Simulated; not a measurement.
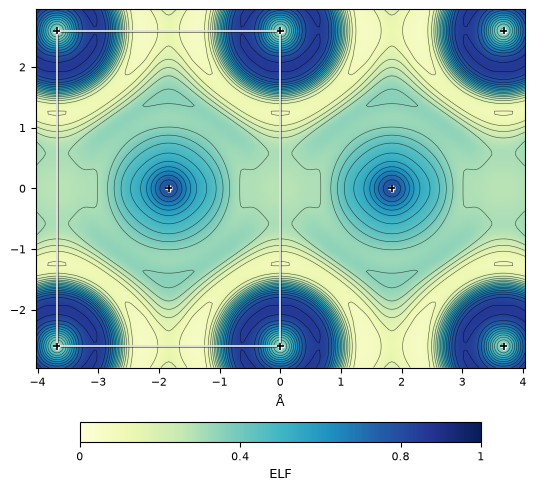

The electron localisation function on a plane through atoms (crosses mark nuclei in the plane).

Theory: DFT, LDA, PAW with the program's default frozen-core files, scalar-relativistic.

Candidates:
A. NaVS2, a = 3.60 Å, b = 3.60 Å, c = 19.38 Å, α = 90.00°, β = 90.00°, γ = 120.00°. Space group R-3m; a structure from a database of computed crystals, not necessarily the ambient phase; not relaxed (largest force 0.5 eV/Å); computed pressure about −9 GPa in this cell; spin-polarised.
B. YHg, a = 3.68 Å, b = 3.68 Å, c = 3.68 Å, α = 90.00°, β = 90.00°, γ = 90.00°. Space group Pm-3m; computed pressure about −3 GPa in this cell; the program warned that a starting moment wasn't kept; spin-polarised, but the moments vanished.

Which candidate gave the map?

Answer. Candidate B: YHg on the (101) plane of the conventional cell, which holds Y and Hg. Y–Hg (3.19 Å): the ELF is about 0.25 at the midpoint (no localised pair shows between them).

Run times: of two timed runs behind this (inputs of 2 to 4 atoms), the shorter took 2.8 s of wall time and the longer 18 s, on 1 to 2 threads of AMD EPYC 9R45 (Zen 5) or Intel Xeon Platinum 8175M (Skylake/Cascade Lake). The hosts were shared with other jobs. The program was a development build.
